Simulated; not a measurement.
SnO

```xyz
8
Lattice="2.6924 -2.6924 0.0000 2.6924 2.6924 0.0000 0.0000 0.0000 9.8814" Properties=species:S:1:pos:R:3 pbc="T T T"
Sn    2.6924   -1.3467    8.5582
Sn    2.6924    1.3467    1.3231
Sn    2.6924   -1.3457    3.6176
Sn    2.6924    1.3457    6.2638
O     1.3462    0.0005    2.4703
O     4.0386   -0.0005    7.4110
O     1.3462   -0.0005    7.4110
O     4.0386    0.0005    2.4703
```

Space group P4/nmm (the run itself found Cmce); a cell that goes back to a database of computed crystals (as listed there, or changed since), not necessarily the ambient phase.

Level of theory: DFT r2SCAN, scalar-relativistic, plane waves, PAW.

Core electrons are frozen (PAW), and the valence fields are smoothed inside the atomic spheres.

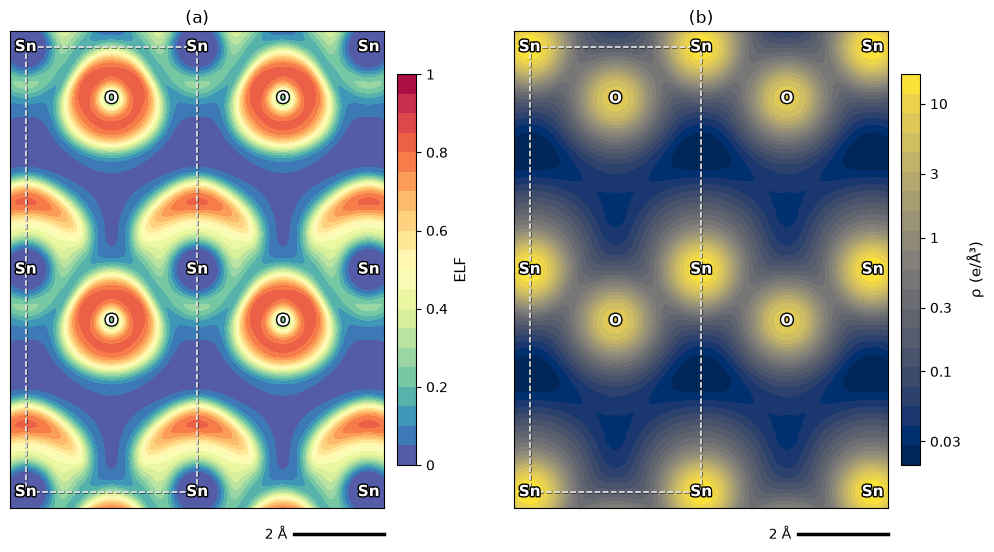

Figure 1. (a) ELF; (b) valence electron density on the (100) plane of the calculation cell.

Read the bonding off the picture.

The plane passes through Sn and O nuclei. Sn–O (2.22 Å): ρ at the midpoint is about 0.47 e/Å³; the ELF peaks at about 0.85 in the valence shell of O, 0.6 Å from its nucleus, and is about 0.20 at the midpoint; no shared electron pair shows on this line. Between the atoms the lowest density in this plane is 0.02 e/Å³.

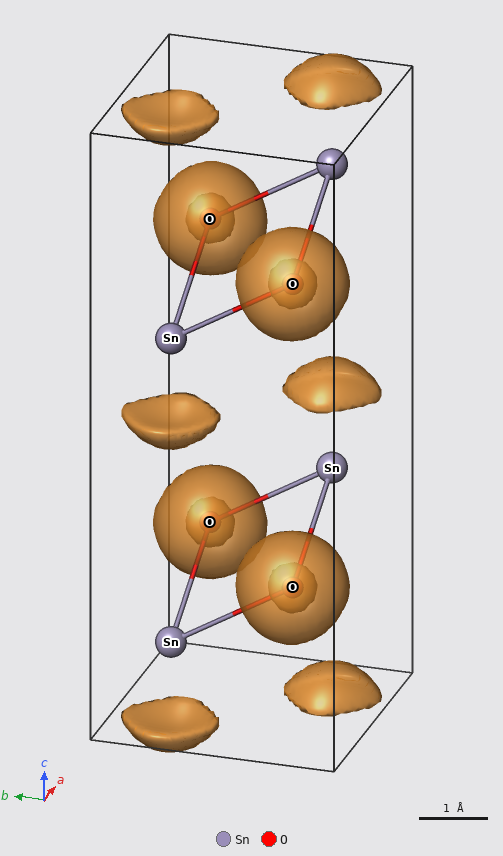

Figure 2. Isosurface of the ELF at 0.7 (orange), seen at an oblique angle. Only the valence region is drawn (cores and ρ < 0.01 e/Å³ removed). Sticks mark near contacts.

Describe the localisation domains.

The surface consists of four lobes on Sn, pointing away from the bonds (lone pairs) and four regions wrapped around O (the valence shell of each), counted in one cell of 8 atoms. Any copies at cell faces, edges or corners count once.

Does the calculation give a band gap?

It is gapped, with a Kohn–Sham gap of 0.37 eV on the k-point mesh (the band edges may lie off the mesh, which would make the gap smaller).

The r2SCAN single point behind this (8 atoms in its input) needed 51 s (wall time) on 2 threads of virtual AMD Turin (Zen 5), with a peak memory of 1.1 GiB. The command was `dft run input.yaml --threads 2 --pin off --max-ram 5120MiB --backend cpu --events-out ev --progress --plain --runs-dir out`. The host was shared, so the time is rough. The program was a development build.
